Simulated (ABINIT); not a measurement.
# AlP (P1) in ABINIT: convergence with k mesh

Aim: find how far k mesh must go before the results for AlP settle, at PBEsol. This setting moves, with any that are tied to it; all else stays.

Everything below comes from runs of ABINIT 10.8.3 (patched build). Logs are shortened: lines on timing, memory, paths and dates and some standing lists are left out, and cuts for length are marked. The log counts tension as positive stress, the text compression.

### Step 1. The cell of the first run

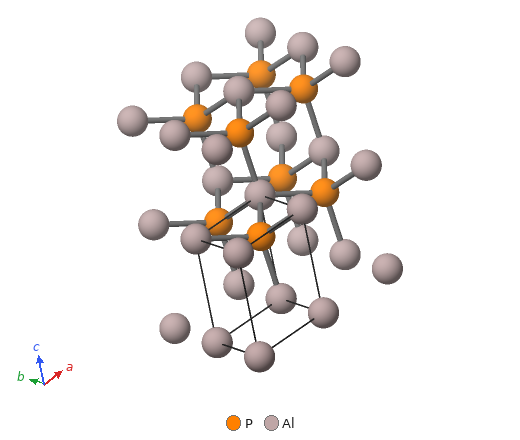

The structure, seen slightly off an axis (phosphorus orange, aluminium light grey).

The cell isn't the ideal one: atoms moved at random, drawn with an rms of 0.05 Å.

### Step 2. With k mesh 2 × 2 × 2

run.abi

```
# Pseudopotentials
pp_dirpath "./"
pseudos "P.upf, Al.upf"

# Structure
acell 7.2838341955 7.2838341955 7.2838341955
rprim
     0.0000000000     0.7071067812     0.7071067812
     0.7071067812     0.0000000000     0.7071067812
     0.7071067812     0.7071067812     0.0000000000
ntypat 2
znucl 15 13
natom 2
typat 1 2
xred
     0.7675500000     0.7486220000     0.7309210000
     0.0038790000    -0.0087620000    -0.0015100000
chkprim 0
chksymtnons 0
tolsym 1.0e-6

# Plane-wave basis
ecut 22.0

# k points
kptopt 1
ngkpt 2 2 2
nshiftk 1
shiftk 0.0 0.0 0.0

# Exchange and correlation
ixc -116133

# Bands and occupations
nband 8
occopt 3
tsmear 0.00183747

# SCF cycle
nstep 100
tolvrs 1.0e-10

# Output
iomode 3
prtwf 0
prtden 0
prteig 0
prtebands 0
enunit 1
prtvol 2
```

Potentials or basis: PseudoDojo NC SR PBEsol v0.4 stringent.

Run with:

```bash
$ abinit run.abi > log 2>&1
```

run.abo:

```text
.Version 10.8.3 of ABINIT
 Symmetries : space group P1 (#  1); Bravais aP (primitive triclinic)
================================================================================
 Values of the parameters that define the memory need of the present run
     intxc =       0    ionmov =       0      iscf =       7    lmnmax =       6
     lnmax =       6     mgfft =      32  mpssoang =       3    mqgrid =    3001
     natom =       2  nloc_mem =       1    nspden =       1   nspinor =       1
    nsppol =       1      nsym =       1    n1xccc =    2501    ntypat =       2
    occopt =       3   xclevel =       2
       mpw =         682          nfft =       32768          nkpt =           8
================================================================================
================================================================================

--------------------------------------------------------------------------------
------------- Echo of variables that govern the present computation ------------
--------------------------------------------------------------------------------
 -outvars: echo values of preprocessed input variables --------
            acell      7.2838341955E+00  7.2838341955E+00  7.2838341955E+00 Bohr
              amu      3.09737620E+01  2.69815390E+01
          chkprim           0
      chksymtnons           0
             ecut      2.20000000E+01 Hartree
           enunit           1
              ixc     -116133
         kptrlatt        2    0    0      0    2    0      0    0    2
          kptrlen      1.45676684E+01
            natom           2
            nband           8
            ngfft          32      32      32
             nkpt           8
            nstep         100
             nsym           1
           ntypat           2
           occopt           3
           prtden           0
        prtebands           0
           prteig           0
           prtvol           2
            prtwf           0
            rprim      0.0000000000E+00  7.0710678120E-01  7.0710678120E-01
                       7.0710678120E-01  0.0000000000E+00  7.0710678120E-01
                       7.0710678120E-01  7.0710678120E-01  0.0000000000E+00
          spgroup           1
           tolsym      1.00000000E-06
           tolvrs      1.00000000E-10
           tsmear      1.83747000E-03 Hartree
            typat      1  2
           xangst      4.0324944438E+00  4.0840827078E+00  4.1323267833E+00
                      -2.7996335982E-02  6.4567094958E-03 -1.3308616491E-02
            xcart      7.6203101031E+00  7.7177977933E+00  7.8089658832E+00
                      -5.2905407534E-02  1.2201412622E-02 -2.5149640283E-02
             xred      7.6755000000E-01  7.4862200000E-01  7.3092100000E-01
                       3.8790000000E-03 -8.7620000000E-03 -1.5100000000E-03
            znucl       15.00000   13.00000

================================================================================

[... 121 lines left out ...]
    2      -0.045707614834     -0.030480775963      0.048436762410

 cartesian coordinates (angstrom) at end:
    1      4.03249444384805     4.08408270781413     4.13232678328240
    2     -0.02799633598159     0.00645670949575    -0.01330861649125

 cartesian forces (hartree/bohr) at end:
    1      0.00618037704158     0.00322421475756    -0.01209840555682
    2     -0.00618037704158    -0.00322421475756     0.01209840555682
 frms,max,avg= 8.0615143E-03 1.2098406E-02  -1.682E-08  2.311E-07  7.013E-08 h/b

 cartesian forces (eV/Angstrom) at end:
    1      0.31780776547666     0.16579578893393    -0.62212502732081
    2     -0.31780776547666    -0.16579578893393     0.62212502732081
 frms,max,avg= 4.1453973E-01 6.2212503E-01  -8.651E-07  1.189E-05  3.606E-06 e/A
 length scales=  7.283834195500  7.283834195500  7.283834195500 bohr
              =  3.854439061640  3.854439061640  3.854439061640 angstroms
 Fermi (or HOMO) energy (eV) =   5.23120   Average Vxc (eV)=  -9.07088
 Eigenvalues (   eV  ) for nkpt=   8  k points:
 kpt#   1, nband=  8, wtk=  0.12500, kpt=  0.0000  0.0000  0.0000 (reduced coord)
  -7.02600    4.40129    4.61884    4.75314    7.72955    8.79835    8.83777    8.93471
 kpt#   2, nband=  8, wtk=  0.12500, kpt=  0.5000  0.0000  0.0000 (reduced coord)
  -5.28172   -1.08166    3.63973    3.85586    7.13111    8.90700    9.15766   12.47718
 kpt#   3, nband=  8, wtk=  0.12500, kpt=  0.0000  0.5000  0.0000 (reduced coord)
  -5.26704   -1.12911    3.63198    3.90010    7.14051    8.90229    9.21207   12.48722
 kpt#   4, nband=  8, wtk=  0.12500, kpt=  0.5000  0.5000  0.0000 (reduced coord)
  -4.54067   -0.93163    2.28175    2.44193    5.75724    6.75595   15.40953   15.45393
 kpt#   5, nband=  8, wtk=  0.12500, kpt=  0.0000  0.0000  0.5000 (reduced coord)
  -5.20575   -1.31951    3.76182    3.90186    7.19605    9.06953    9.24135   12.53080
 kpt#   6, nband=  8, wtk=  0.12500, kpt=  0.5000  0.0000  0.5000 (reduced coord)
  -4.53821   -0.94282    2.35835    2.38001    5.76342    6.74172   15.43223   15.44837
 kpt#   7, nband=  8, wtk=  0.12500, kpt=  0.0000  0.5000  0.5000 (reduced coord)
  -4.53872   -0.94051    2.33027    2.40506    5.76214    6.74465   15.43874   15.94508
 kpt#   8, nband=  8, wtk=  0.12500, kpt=  0.5000  0.5000  0.5000 (reduced coord)
  -5.24088   -1.21192    3.66028    3.93214    7.16074    8.93319    9.26683   12.50567
 Total charge density [el/Bohr^3]
)     Maximum=    1.3096E-01  at reduced coord.    0.8438    0.8125    0.5000
)Next maximum=    1.3051E-01  at reduced coord.    0.8438    0.8438    0.5000
)     Minimum=    1.4351E-03  at reduced coord.    0.0000    0.0000    0.0000
)Next minimum=    1.7783E-03  at reduced coord.    0.7813    0.7500    0.7188
   Integrated=    8.0000E+00

--- !EnergyTerms
iteration_state     : {dtset: 1, }
comment             : Components of total free energy in Hartree
kinetic             :  3.56504420269733E+00
hartree             :  1.00330054028446E+00
xc                  : -3.16482291900851E+00
Ewald energy        : -8.73259417658958E+00
psp_core            :  2.34136071321256E-01
local_psp           : -3.57842033484126E+00
non_local_psp       :  1.46071800428659E+00
internal            : -9.21263861184972E+00
'-kT*entropy'       : -7.71990409620274E-07
total_energy        : -9.21263938384013E+00
total_energy_eV     : -2.50688688618610E+02
band_energy         :  8.32218566604319E-02
...

 Cartesian components of stress tensor (hartree/bohr^3)
  sigma(1 1)= -2.47740707E-04  sigma(3 2)=  3.07329251E-05
  sigma(2 2)= -2.48732864E-04  sigma(3 1)=  1.59745591E-05
  sigma(3 3)= -2.43992096E-04  sigma(2 1)= -6.03628298E-05

-Cartesian components of stress tensor (GPa)         [Pressure=  7.2618E+00 GPa]
- sigma(1 1)= -7.28878323E+00  sigma(3 2)=  9.04193874E-01
- sigma(2 2)= -7.31797352E+00  sigma(3 1)=  4.69987754E-01
- sigma(3 3)= -7.17849530E+00  sigma(2 1)= -1.77593577E+00

== END DATASET(S) ==============================================================
================================================================================

 -outvars: echo values of variables after computation  --------
            acell      7.2838341955E+00  7.2838341955E+00  7.2838341955E+00 Bohr
           etotal     -9.2126393838E+00
            fcart      6.1803770416E-03  3.2242147576E-03 -1.2098405557E-02
                      -6.1803770416E-03 -3.2242147576E-03  1.2098405557E-02
            rprim      0.0000000000E+00  7.0710678120E-01  7.0710678120E-01
                       7.0710678120E-01  0.0000000000E+00  7.0710678120E-01
                       7.0710678120E-01  7.0710678120E-01  0.0000000000E+00
           strten     -2.4774070656E-04 -2.4873286419E-04 -2.4399209605E-04
                       3.0732925130E-05  1.5974559052E-05 -6.0362829781E-05
           xangst      4.0324944438E+00  4.0840827078E+00  4.1323267833E+00
                      -2.7996335982E-02  6.4567094958E-03 -1.3308616491E-02
             xred      7.6755000000E-01  7.4862200000E-01  7.3092100000E-01
                       3.8790000000E-03 -8.7620000000E-03 -1.5100000000E-03
 Calculation completed.
```

Run time: 3.1 s. Hardware: 1 thread of Arm Neoverse V1, shared host; peak memory 0.07 GiB.

What came out:

```yaml
Free_energy: -250.6887 eV
Pressure: 7.3 GPa
Largest_force: 0.718 eV/Å
Band_gap_on_the_k_mesh: 1.00 eV, indirect (least direct gap 2.98 eV)
Valence_electrons_inside_the_program's_atomic_spheres: P 2.93; Al 0.90
```

### Step 3. With k mesh 4 × 4 × 4

Edit run.abi of step 2 so:

```diff
@@ -26,3 +26,3 @@
 kptopt 1
-ngkpt 2 2 2
+ngkpt 4 4 4
 nshiftk 1
```

Potentials or basis: PseudoDojo NC SR PBEsol v0.4 stringent.

Run with:

```bash
$ abinit run.abi > log 2>&1
```

Run time: 11 s. Hardware: 1 thread of Arm Neoverse V1, shared host; peak memory 0.07 GiB.

Results (log left out):

| Quantity | Value |
| --- | --- |
| Free energy | -252.4871 eV |
| Pressure | 1.5 GPa |
| Largest force | 0.698 eV/Å |
| Band gap on the k mesh | 1.22 eV, indirect (least direct gap 3.04 eV) |
| Valence electrons inside the program's atomic spheres | P 2.86; Al 0.92 |

### Step 4. With k mesh 5 × 5 × 5

Edit run.abi of step 3 so:

```diff
@@ -26,3 +26,3 @@
 kptopt 1
-ngkpt 4 4 4
+ngkpt 5 5 5
 nshiftk 1
```

Run with:

```bash
$ abinit run.abi > log 2>&1
```

Run time: 20 s. Hardware: 1 thread of Arm Neoverse V1, shared host; peak memory 0.07 GiB.

It converged, with:

| Item | Value |
| --- | --- |
| Free energy | -252.5605 eV |
| Pressure | 1.2 GPa |
| Largest force | 0.696 eV/Å |
| Band gap on the k mesh | 1.50 eV, indirect (least direct gap 3.05 eV) |
| Valence electrons inside the program's atomic spheres | P 2.85; Al 0.92 |

### Step 5. With k mesh 6 × 6 × 6

Edit run.abi of step 4 so:

```diff
@@ -26,3 +26,3 @@
 kptopt 1
-ngkpt 5 5 5
+ngkpt 6 6 6
 nshiftk 1
```

Run with:

```bash
$ abinit run.abi > log 2>&1
```

Run time: 34 s. Hardware: 1 thread of Arm Neoverse V1, shared host; peak memory 0.08 GiB.

It converged, with:

```
Free energy                                           : -252.5812 eV
Pressure                                              : 1.1 GPa
Largest force                                         : 0.696 eV/Å
Band gap on the k mesh                                : 1.25 eV, indirect (least direct gap 3.05 eV)
Valence electrons inside the program's atomic spheres : P 2.85; Al 0.92
```

### Step 6. With k mesh 7 × 7 × 7

Edit run.abi of step 5 so:

```diff
@@ -26,3 +26,3 @@
 kptopt 1
-ngkpt 6 6 6
+ngkpt 7 7 7
 nshiftk 1
@@ -49,2 +49 @@
 enunit 1
-prtvol 2
```

Potentials or basis: PseudoDojo NC SR PBEsol v0.4 stringent.

Run with:

```bash
$ abinit run.abi > log 2>&1
```

Run time: 53 s. Hardware: 1 thread of Arm Neoverse V1, shared host; peak memory 0.09 GiB.

Results (log left out):

```yaml
Free_energy: -252.5875 eV
Pressure: 1.0 GPa
Largest_force: 0.695 eV/Å
Band_gap_on_the_k_mesh: 1.38 eV, indirect (least direct gap 3.05 eV)
Valence_electrons_inside_the_program's_atomic_spheres: P 2.85; Al 0.92
```

### Step 7. With k mesh 8 × 8 × 8

Edit run.abi of step 6 so:

```diff
@@ -26,3 +26,3 @@
 kptopt 1
-ngkpt 7 7 7
+ngkpt 8 8 8
 nshiftk 1
```

Run with:

```bash
$ abinit run.abi > log 2>&1
```

Wall time 76 s (1 thread of Arm Neoverse V1, shared host); peak memory 0.1 GiB.

The run converged. Its results:

```yaml
Free_energy: -252.5896 eV
Pressure: 1.0 GPa
Largest_force: 0.695 eV/Å
Band_gap_on_the_k_mesh: 1.25 eV, indirect (least direct gap 3.05 eV)
Valence_electrons_inside_the_program's_atomic_spheres: P 2.85; Al 0.92
```

### Step 8. With k mesh 10 × 10 × 10

Edit run.abi of step 7 so:

```diff
@@ -26,3 +26,3 @@
 kptopt 1
-ngkpt 8 8 8
+ngkpt 10 10 10
 nshiftk 1
```

Run with:

```bash
$ abinit run.abi > log 2>&1
```

Run time: 2.5 min. Hardware: 1 thread of Arm Neoverse V1, shared host; peak memory 0.14 GiB.

Results (log left out):

- Free energy: -252.5906 eV
- Pressure: 1.0 GPa
- Largest force: 0.695 eV/Å
- Band gap on the k mesh: 1.25 eV, indirect (least direct gap 3.05 eV)
- Valence electrons inside the program's atomic spheres: P 2.85; Al 0.92

### Step 9. With k mesh 12 × 12 × 12

Edit run.abi of step 8 so:

```diff
@@ -26,3 +26,3 @@
 kptopt 1
-ngkpt 10 10 10
+ngkpt 12 12 12
 nshiftk 1
```

Potentials or basis: PseudoDojo NC SR PBEsol v0.4 stringent.

Run with:

```bash
$ abinit run.abi > log 2>&1
```

Run time: 4.2 min. Hardware: 1 thread of Arm Neoverse V1, shared host; peak memory 0.21 GiB.

It converged, with:

```yaml
Free_energy: -252.5907 eV
Pressure: 1.0 GPa
Largest_force: 0.695 eV/Å
Band_gap_on_the_k_mesh: 1.25 eV, indirect (least direct gap 3.05 eV)
Valence_electrons_inside_the_program's_atomic_spheres: P 2.85; Al 0.92
```

### Step 10. Result

```tsv
k mesh	energy less the tightest run, at zero smearing (meV/atom)	pressure (GPa)	largest force (eV/Å)	gap on the mesh (eV)	SCF cycles	CPU time (s)	peak memory (GiB)
2 × 2 × 2	951.01	7.26	0.718	1.004	10	3.1	0.07
4 × 4 × 4	51.78	1.46	0.698	1.222	9	11	0.07
5 × 5 × 5	15.08	1.16	0.696	1.498	9	20	0.07
6 × 6 × 6	4.77	1.07	0.696	1.249	9	34	0.08
7 × 7 × 7	1.59	1.04	0.695	1.385	9	53	0.09
8 × 8 × 8	0.55	1.03	0.695	1.253	9	76	0.1
10 × 10 × 10	0.06	1.02	0.695	1.253	9	150	0.14
12 × 12 × 12	0.00	1.02	0.695	1.253	9	250	0.21
```

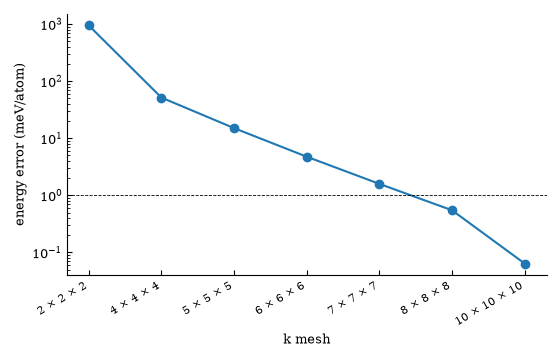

Size of the energy error against the tightest run, which is left out; errors under 0.01 meV/atom are drawn at 0.01, and the dashed line marks 1 meV/atom.

Against the tightest run, the energy stays within 1 meV/atom from 8 × 8 × 8 on; the pressure stays within 0.1 GPa from 6 × 6 × 6 on; the largest force stays within 0.005 eV/Å from 4 × 4 × 4 on; the gap on the mesh stays within 0.01 eV from 8 × 8 × 8 on. Meshes of other sizes hit other points, so gaps and Fermi surfaces needn't settle smoothly. The tightest run that finished is the yardstick and may itself not be fully converged.
